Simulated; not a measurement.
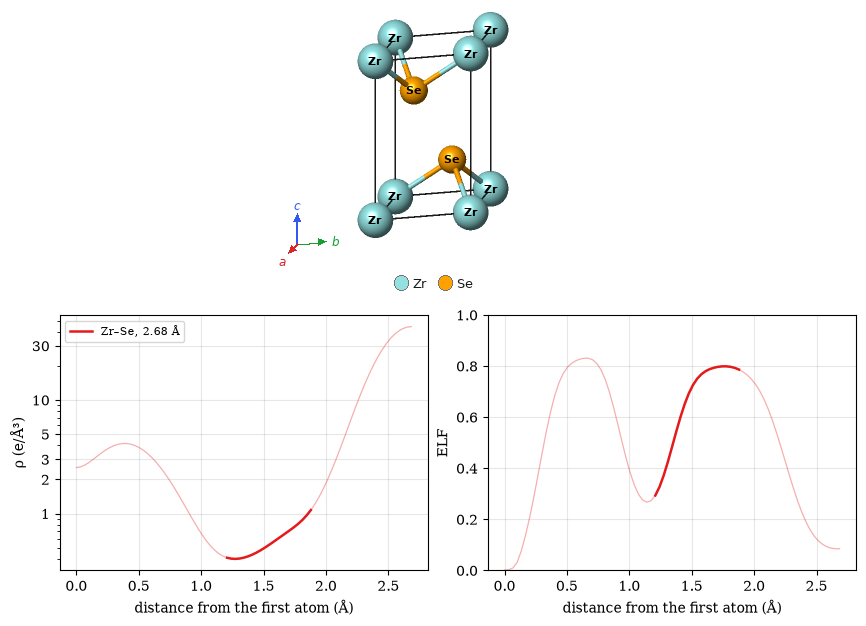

Figure 1: ZrSe$_{2}$. Valence pseudo-density and electron localisation function along straight lines between neighbouring atoms. Thin, pale parts lie inside the atomic spheres. The structure is drawn too.

Space group P-3m1.

Method: Kohn-Sham DFT of a periodic cell, r2SCAN0, built-in PAW.

The density is the valence pseudo-density of a PAW calculation; it isn't the true density close to the nuclei.

> What can be read from the curves?

Zr–Se (2.68 Å): ρ at the midpoint is about 0.41 e/Å³; the ELF is about 0.50 at the midpoint.

The r2SCAN0 band structure behind this took 9.7 min of wall time on 2 threads of Intel Xeon at 2.5 GHz (Skylake/Cascade Lake). Shared host; development build.
